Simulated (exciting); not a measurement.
# A series of single points on Ti

System: Ti (1 atom in the cell).
Method: Kohn-Sham DFT of a periodic cell, PBE, all-electron LAPW+lo, shipped species files, no spin polarisation (exciting sodium).

The 7 runs differ only in the geometry, by an even scaling of the cell at fixed fractional positions. The structure derives from an entry of the Crystallography Open Database.

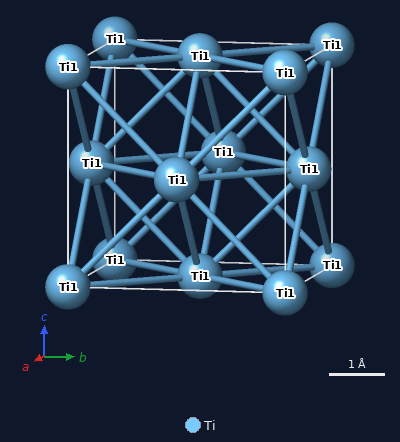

Figure 1. The structure of run 4 (ball-and-stick view of the cell 4 times as large as that of the calculation, set on its symmetry axes, seen slightly off an axis; atoms are numbered from 1 in the order of the input).

**Input of run 4**
```
<input>
  <title>Ti</title>
  <structure speciespath="./" tshift="false">
    <crystal scale="1">
      <basevect>0.000000000000 3.836144032990 3.836144032990</basevect>
      <basevect>3.836144032990 0.000000000000 3.836144032990</basevect>
      <basevect>3.836144032990 3.836144032990 0.000000000000</basevect>
    </crystal>
    <species speciesfile="Ti.xml" rmt="2">
      <atom coord="0.000000000000 0.000000000000 0.000000000000"/>
    </species>
  </structure>
  <groundstate do="fromscratch" ngridk="11 11 11" rgkmax="9" gmaxvr="14" lmaxapw="10" lmaxmat="10" lmaxvr="8" xctype="GGA_PBE" stype="Fermi Dirac" swidth="0.00183747" nempty="12" ValenceRelativity="iora*" epsengy="1e-05" epspot="1e-05" maxscl="60" tforce="true" outputlevel="normal"/>
  <properties>
    <chargedensityplot>
      <plot3d>
        <box grid="15 15 15">
          <origin coord="0 0 0"/>
          <point coord="1 0 0"/>
          <point coord="0 1 0"/>
          <point coord="0 0 1"/>
        </box>
      </plot3d>
    </chargedensityplot>
    <elfplot>
      <plot3d>
        <box grid="15 15 15">
          <origin coord="0 0 0"/>
          <point coord="1 0 0"/>
          <point coord="0 1 0"/>
          <point coord="0 0 1"/>
        </box>
      </plot3d>
    </elfplot>
    <exccplot>
      <plot3d>
        <box grid="15 15 15">
          <origin coord="0 0 0"/>
          <point coord="1 0 0"/>
          <point coord="0 1 0"/>
          <point coord="0 0 1"/>
        </box>
      </plot3d>
    </exccplot>
  </properties>
</input>
```

Command:
```bash
OMP_NUM_THREADS=1 exciting_smp
```

Run 5 has the same physical settings and fractional positions; its lattice vectors (Å) are:
```
   0.000000    2.043444    2.043444
   2.043444    0.000000    2.043444
   2.043444    2.043444    0.000000
```

**Results, with one run withheld**

| run | volume per atom (Å³) | free energy per atom, from the lowest run given (meV) |
| --- | --- | --- |
| 1 | 15.727 | 59.46 |
| 2 | 16.062 | 36.45 |
| 3 | 16.396 | 19.50 |
| 4 | 16.731 | 8.16 |
| 5 | 17.065 | ? |
| 6 | 17.400 | 0.00 |
| 7 | 17.735 | 2.44 |

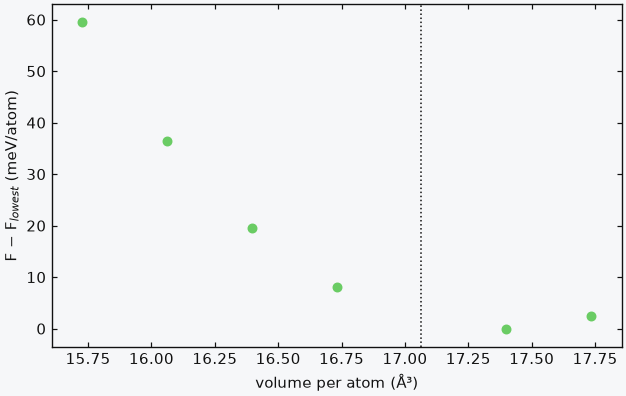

Figure 2. Free energy per atom of the runs given; the dotted line marks run 5.

Fit the runs given and predict run 5.

A cubic polynomial in V^(−2/3) (the Birch–Murnaghan form), fitted to the 6 runs given, misses them by at most 0.04 meV per atom. With x = V^(−2/3) − 0.15336 Å⁻², it reads F = 10.387 + 4874.9 x + 5.7005e+05 x² − 3.8276e+05 x³ (meV per atom). At run 5 it gives 1.78 meV per atom, and the run itself gives 1.73. The fit has its minimum at 17.369 Å³ per atom, where V d²F/dV² gives 105 GPa: the bulk modulus at this level, since symmetry fixes the shape and the positions.

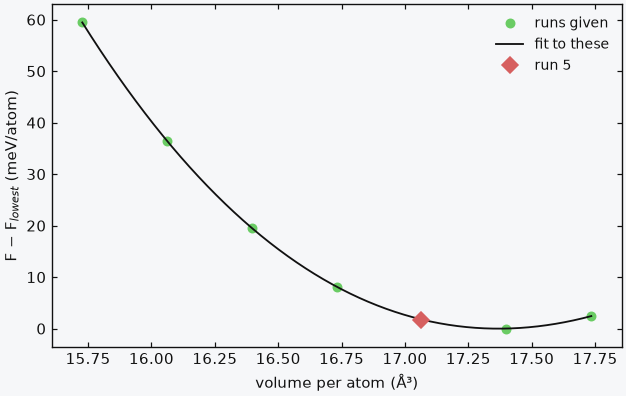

Figure 3. The fit and the withheld run.

**Some lines of the output (run 5)**
```
[...]
 Total energy                               :      -853.81588637
 Fermi energy                               :         0.34813684
 DOS at Fermi energy (states/Ha/cell)       :        38.03005069
 Absolute change in total energy   (target) :  0.311238E-03  ( 0.100000E-04)
 Total energy                               :      -853.81589007
 Fermi energy                               :         0.34813678
 DOS at Fermi energy (states/Ha/cell)       :        38.02990246
 Absolute change in total energy   (target) :  0.369776E-05  ( 0.100000E-04)
 Total energy                               :      -853.81588698
 Fermi energy                               :         0.34813680
 DOS at Fermi energy (states/Ha/cell)       :        38.02994922
 Absolute change in total energy   (target) :  0.308084E-05  ( 0.100000E-04)
 Total energy                               :      -853.81588725
 DOS at Fermi energy (states/Ha/cell)       :        38.02994323
```

Wall times: PBE equation of state (6 runs), 25 to 28 s each; PBE single point, 34 s. They ran on one thread of Arm Neoverse V1. This isn't a like-for-like benchmark. The hosts were shared with other jobs.
